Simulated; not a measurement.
HfPt$_{3}$. A set of calculations on one system.

Space group Pm-3m; the calculation finds a residual pressure of about −8 GPa at this fixed cell. The cell comes from a database of computed structures, not from a measurement.

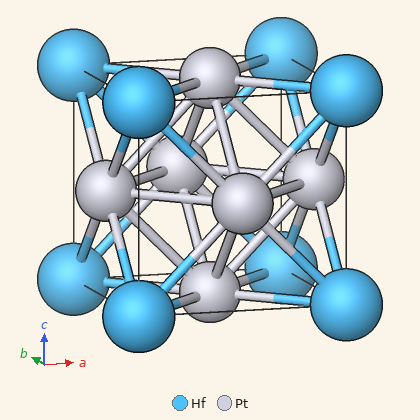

The conventional cell.

```cif
data_structure
_symmetry_space_group_name_H-M 'P 1'
_symmetry_Int_Tables_number 1
_cell_length_a 4.0025
_cell_length_b 4.0025
_cell_length_c 4.0025
_cell_angle_alpha 90.000
_cell_angle_beta 90.000
_cell_angle_gamma 90.000
_cell_volume 64.12
loop_
_atom_site_label
_atom_site_type_symbol
_atom_site_fract_x
_atom_site_fract_y
_atom_site_fract_z
_atom_site_occupancy
Hf1 Hf 0.00000 0.00000 0.00000 1
Pt1 Pt 0.50000 0.50000 0.00000 1
Pt2 Pt 0.50000 0.00000 0.50000 1
Pt3 Pt 0.00000 0.50000 0.50000 1
```

Method: DFT LDA, scalar-relativistic, plane waves, PAW.

Core electrons are frozen (PAW), so the maps are meaningful between the atoms, not at the nuclei.

## 1. Bonding charge

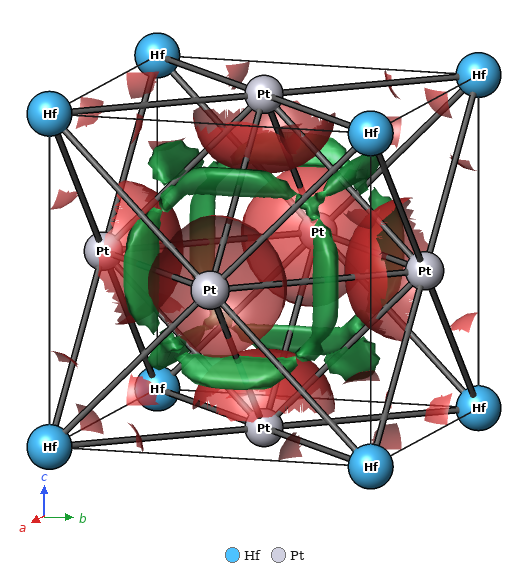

Bonding charge density, ρ(crystal) − Σ ρ(neutral atoms): green surfaces at +0.05 and red ones at −0.05 e/Å³, in the conventional cell seen slightly off an axis (the regions close to the nuclei are left out). Cores are masked to 1.0 Å (Hf) and 0.9 Å (Pt).

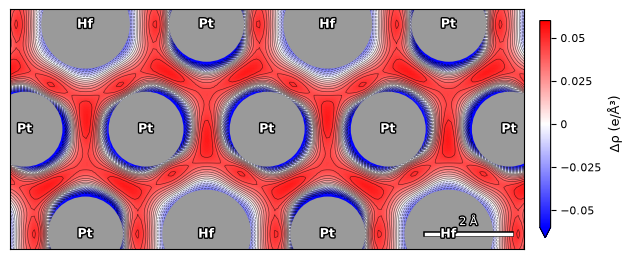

Second picture: a map on the (111) plane of the conventional cell, with grey discs over the atomic cores.

What does the deformation density say about the bonding?

Answer. Hf–Pt (2.83 Å): Δρ is +0.04 e/Å³ at the midpoint. Pt–Pt (2.83 Å): Δρ is +0.05 e/Å³ at the midpoint. Over the whole cell, outside the masked cores, the largest gain, 0.05 e/Å³, lies 1.4 Å from a platinum nucleus, and the largest loss lies at the edge of the masked core of Pt. The rearranged charge, half the integral of |Δρ|, is about 0.31 e an atom. Bader charges: Hf +1.83 and Pt −0.61 e. Among metals such charges hang on how the charge between the atoms is shared out.

## 2. States by energy

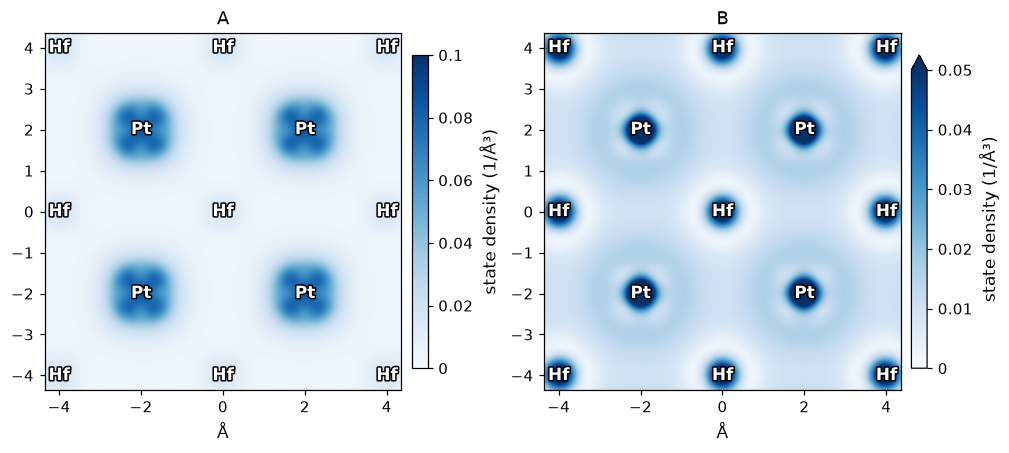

HfPt$_{3}$: densities of the states in two energy windows, on the (100) plane of the conventional cell.

The windows, about the Fermi level, are −10.6 to −7.0 eV and −7.0 to −3.5 eV. Which panel shows which?

Answer. Panel A: −7.0 to −3.5 eV, the middle third of the occupied valence band, mainly Pt 5d (85 %) and Hf 5d (10 %).
Panel B: −10.6 to −7.0 eV, the lower third of the occupied valence band, mainly Pt 6s (40 %), Pt 5d (35 %) and Hf 6s (10 %).
The characters are Löwdin shares on a minimal set of atomic orbitals.

## 3. Moving an atom

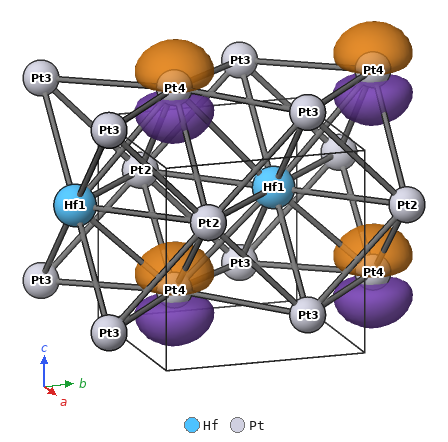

HfPt$_{3}$: one atom of the 4-atom cell (and its periodic copies) was moved a little. Density after less density before, orange at +0.6 and purple at −0.6 e/Å³, seen slightly off an axis; cell a = 4.00 Å, b = 4.00 Å, c = 4.00 Å, α = 90.00°, β = 90.00°, γ = 90.00°. The lobes lie largely inside the PAW sphere, where the density is a smoothed one.

Find the displaced atom and its direction.

Answer. Pt4 moved towards the orange lobe, upwards in the picture. In the run the shift was 0.15 Å along [0 0 1] in the axes of the cell drawn.

What restoring force does the calculation give for this move?

Answer. The force on it changes by 1.34 eV/Å along the move, against it: a stiffness of about 8.9 eV/Å² for this sublattice shift.

## 4. Change of volume

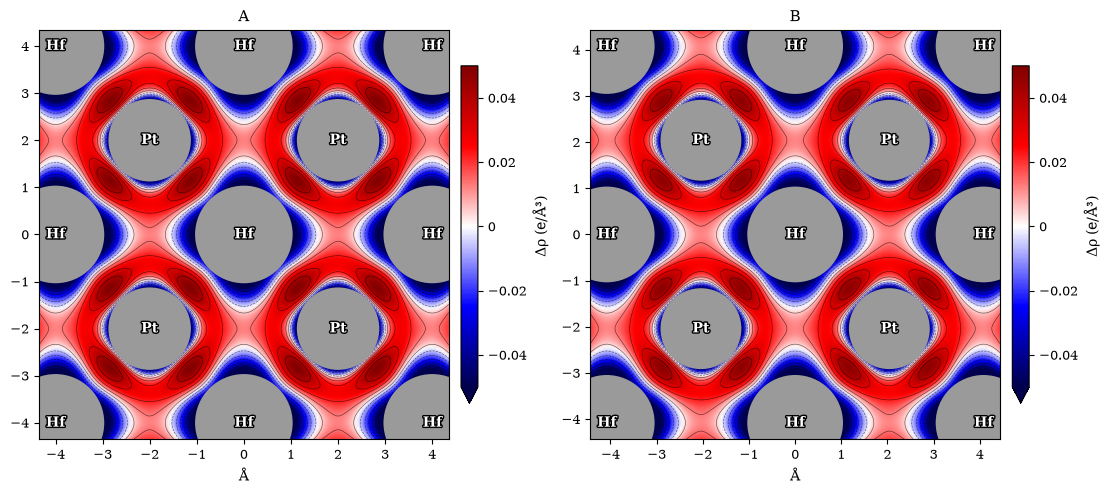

HfPt$_{3}$: deformation density on the (010) plane of the conventional cell at two volumes, with the same fractional coordinates and one colour scale. Grey discs cover the cores. Panel B has 106 % of the volume of panel A.

What changes between the database cell and the scaled one?

Answer. From A to B, Hf–Pt goes from 2.83 to 2.89 Å, and Δρ at its midpoint from +0.04 to +0.03 e/Å³. The pressure is −8 GPa in A and −20 GPa in B. The rearranged charge is 0.31 e an atom in A and 0.31 e in B.

## 5. Putting it together

The two pressures give a mean stiffness −ΔP/Δln V of about 200 GPa over this range, with the atoms held at their fractional positions.

Run times: 4 timed runs behind this (inputs of 4 atoms) took 10 to 74 s of wall time each, on one thread of Arm Neoverse V1. Launch command: `dft run input.yaml --threads 1 --pin off --max-ram 2560MiB --backend cpu --events-out ev --progress --plain --runs-dir out`. The hosts were shared with other jobs. The program was a development build.
